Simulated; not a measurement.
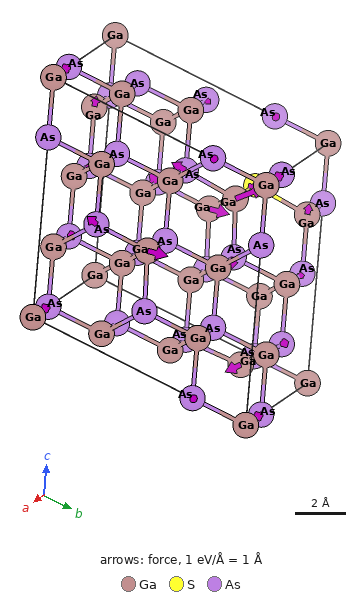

Starting geometry of a defect cell of composition Ga₁₆As₁₅S with the computed forces as purple arrows. Style: ball-and-stick. Shown: the cell of the calculation, slightly off an axis.

Case: S on a As site (c), charge +0, atoms relaxed at the host's cell.

Theory: DFT PBEsol, scalar-relativistic, plane waves, PAW.

The input:
```yaml
crystal:
  lattice:
    - [-5.6579528183, 5.6579528183, -5.6579528183]
    - [5.6579528183, 5.6579528183, 5.6579528183]
    - [5.6579528183, -5.6579528183, -5.6579528183]
  atoms:
    - { symbol: Ga, position: [0.2510524591, 0.7577592468, 0.0118453791], spin: 0.2 }
    - { symbol: Ga, position: [0.0, 0.0, 0.0] }
    - { symbol: Ga, position: [0.5016508448, 0.7358874582, 0.7376261577], spin: 0.2 }
    - { symbol: Ga, position: [0.75, 0.25, 0.0] }
    - { symbol: Ga, position: [0.2494398254, -0.0011730039, 0.7449221205], spin: 0.2 }
    - { symbol: Ga, position: [0.5, 0.5, 0.0] }
    - { symbol: Ga, position: [0.0, 0.25, 0.75] }
    - { symbol: Ga, position: [0.75, 0.75, 0.5] }
    - { symbol: Ga, position: [0.5, 0.0, 0.5] }
    - { symbol: Ga, position: [0.75, 0.5, 0.75] }
    - { symbol: Ga, position: [0.0, 0.75, 0.25] }
    - { symbol: Ga, position: [0.25, 0.25, 0.5] }
    - { symbol: Ga, position: [-0.0021766151, 0.489650801, 0.496872352], spin: 0.2 }
    - { symbol: Ga, position: [0.75, 0.0, 0.25] }
    - { symbol: Ga, position: [0.5, 0.25, 0.25] }
    - { symbol: Ga, position: [0.25, 0.5, 0.25] }
    - { symbol: S, position: [0.2598979653, 0.7566324757, 0.7605792548], spin: 0.2 }
    - { symbol: As, position: [0.0, 0.0, 0.75] }
    - { symbol: As, position: [0.5, 0.75, 0.5] }
    - { symbol: As, position: [0.75, 0.25, 0.75] }
    - { symbol: As, position: [0.25, 0.0, 0.5] }
    - { symbol: As, position: [0.5, 0.5, 0.75] }
    - { symbol: As, position: [0.0, 0.25, 0.5] }
    - { symbol: As, position: [0.75, 0.75, 0.25] }
    - { symbol: As, position: [0.5, 0.0, 0.25] }
    - { symbol: As, position: [0.75, 0.5, 0.5] }
    - { symbol: As, position: [0.0, 0.75, 0.0] }
    - { symbol: As, position: [0.25, 0.25, 0.25] }
    - { symbol: As, position: [0.0, 0.5, 0.25] }
    - { symbol: As, position: [0.75, 0.0, 0.0] }
    - { symbol: As, position: [0.5, 0.25, 0.0] }
    - { symbol: As, position: [0.25, 0.5, 0.0] }
  host:
    lattice:
      - [0.0, 2.8289764091, 2.8289764091]
      - [2.8289764091, 0.0, 2.8289764091]
      - [2.8289764091, 2.8289764091, 0.0]
    atoms:
      - { symbol: Ga, position: [0.0, 0.0, 0.0] }
      - { symbol: As, position: [0.75, 0.75, 0.75] }
basis:
  ecutwfc: 420
  xc_grid: 2
kpoints:
  mp_grid: { grid: [3, 3, 3], shift: [0.0, 0.0, 0.0] }
hamiltonian:
  xc: pbesol
scf:
  occupations: { method: gaussian, width: 0.02 }
output:
  forces: true
  stress: false
  eigenvalues: true
  populations: true
  charged_corrections:
    defect_position: [0.25, 0.75, 0.75]
    epsilon: [[16.1952, 0.0, 0.0], [0.0, 16.1952, 0.0], [0.0, 0.0, 16.1952]]
  write_density: true
  write_potential: true
  elf: true
  volumetric_format: npy
magnetization:
  spin_polarized: true
relax:
  adjacent_minimum: "off"
  f_tol: 0.025
  max_steps: 45
```

Run as
```bash
dft run input.yaml --threads 4 --pin off --max-ram 8192MiB --backend cpu --events-out ev --progress --plain --runs-dir out
```

### What follows when this structure is relaxed?

It isn't relaxed: the largest force vector, on Ga3, is 1.30 eV/Å. The final displacements follow the starting forces only in part (cosine between the two patterns 0.77). Over 2 accepted moves (3 points after the start) the energy falls by 0.208 eV per cell of the calculation. Largest force component: 1.3 eV/Å at the start, 0.013 eV/Å at the end. 1 step only repeated the SCF at the same geometry. The atom that moves furthest is Ga3 (0.14 Å along [0 1 1]). By element the largest moves are Ga 0.14 Å, S 0.09 Å, As 0.02 Å. The cell doesn't change. Near-neighbour distances that change, for instance: Ga13–S17 2.590 → 2.464 Å, Ga3–As22 2.350 → 2.444 Å, Ga3–As30 2.535 → 2.445 Å, Ga13–As23 2.366 → 2.445 Å. Bond angles that change, for instance: S17–Ga3–As30 101.8° → 108.6°, As19–Ga3–As22 115.8° → 110.3°, Ga3–S17–Ga13 104.2° → 109.4°. The program noted that the starting moments weren't kept. The run took 26 min on 4 threads of Arm Neoverse V2 (shared host), peak memory 5.9 GiB.
